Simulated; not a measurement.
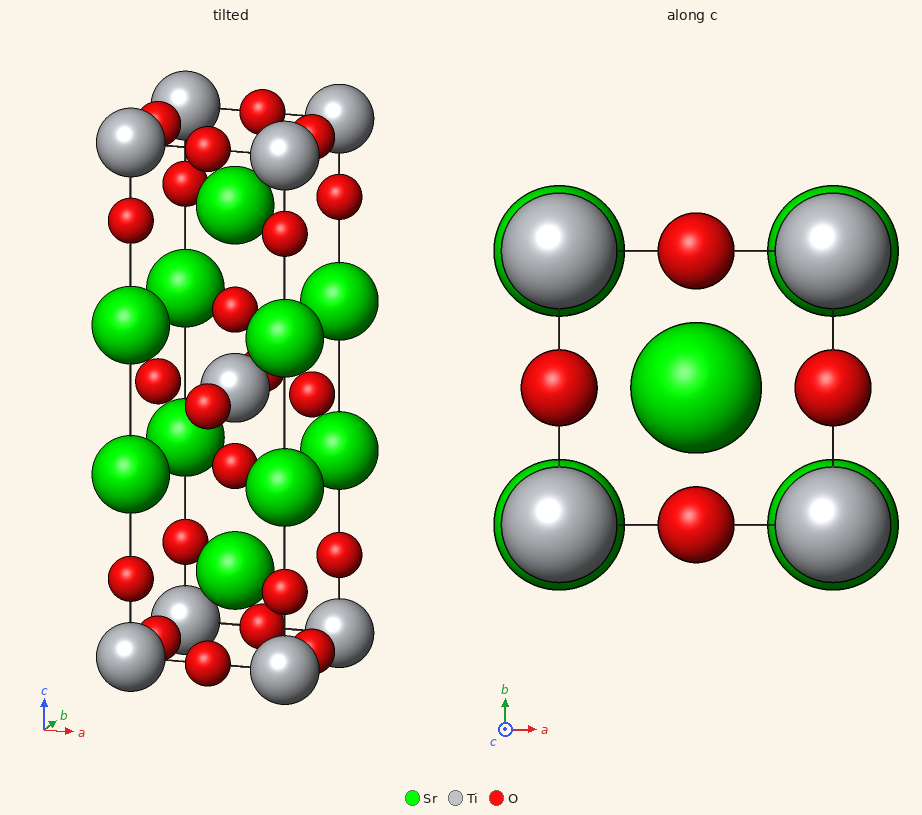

An orthographic spheres-only view of the structure, slightly off an axis and along the c axis. The lines enclose the conventional unit cell; boundary atoms appear with their images.

Unit-cell dimensions: a = 3.88 Å, b = 3.88 Å, c = 12.60 Å, α = 90.00°, β = 90.00°, γ = 90.00°.

The composition is Sr₂TiO₄.

Which Bravais lattice does it have?

Answer. Body-centred tetragonal.

Which of the 230 space groups is it?

Answer. I4/mmm (No. 139), with Sr on 4e, Ti on 2a, O on 4c and O on 4e.

To which structure type does it belong?

Answer. K₂NiF₄ type.

It goes back to a structure as deposited in the Crystallography Open Database. Earlier steps of the study may have refined or changed the cell and positions. It was run through an electronic-structure code as a DFT input.

At this level of theory the cell isn't at rest (compressed, at 6 GPa and force components up to 1.7 eV/Å), so its distances can differ from those at equilibrium, the more so the softer the solid.

Cost: the run behind this (7 atoms in its input) needed 12 s on 2 threads (processor not recorded). The command was `dft run input.yaml --threads 2 --pin off --max-ram 5120MiB --backend cpu --events-out ev --progress --plain --runs-dir out`. The program was a development build.
